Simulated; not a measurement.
Start from this file.

```
Ag Gd
1.0
     3.64040    0.00000    0.00000
     0.00000    3.64040    0.00000
     0.00000    0.00000    3.64040
Ag Gd
1 1
Direct
  0.00000 0.00000 0.00000
  0.50000 0.50000 0.50000
```

> What does this file describe?

Its composition is GdAg. Its lattice is primitive cubic, its space group Pm-3m (No. 221). Among the common structure types it is caesium chloride (CsCl, B2) type. With Z = 1, the cell contains 1 Gd, 1 Ag. Ag is coordinated by eight Gd in a cubic arrangement at 3.15 Å. About every Gd there are eight Ag in a cubic arrangement at 3.15 Å. The bonds build a three-dimensional framework.

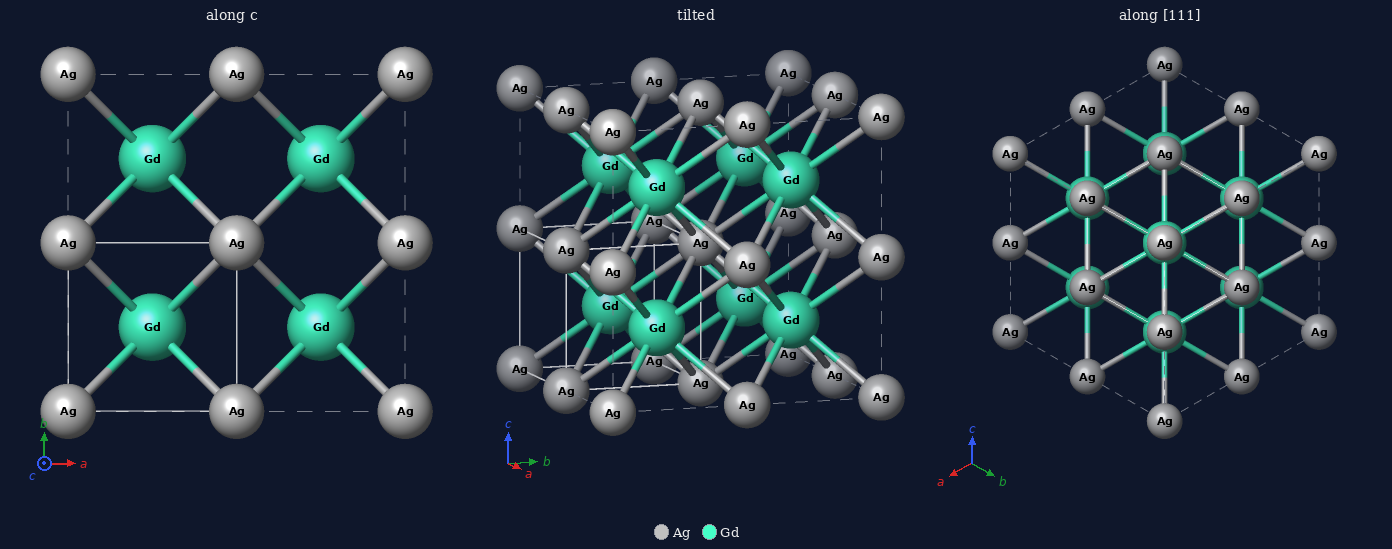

The figure gives a ball-and-stick picture of the atoms, viewed along the c axis, slightly off an axis and along [111]. The solid box is one conventional unit cell, and 2×2×2 cells are shown. Colours: gadolinium teal, silver light grey.

The model is a structure as deposited in the Crystallography Open Database; its atoms and cell weren't optimised. An electronic-structure calculation with the program was run on it.

Timing: the run behind this (4 atoms in its input) took 40 s (wall time) on one thread (processor not recorded). The program was a development build.
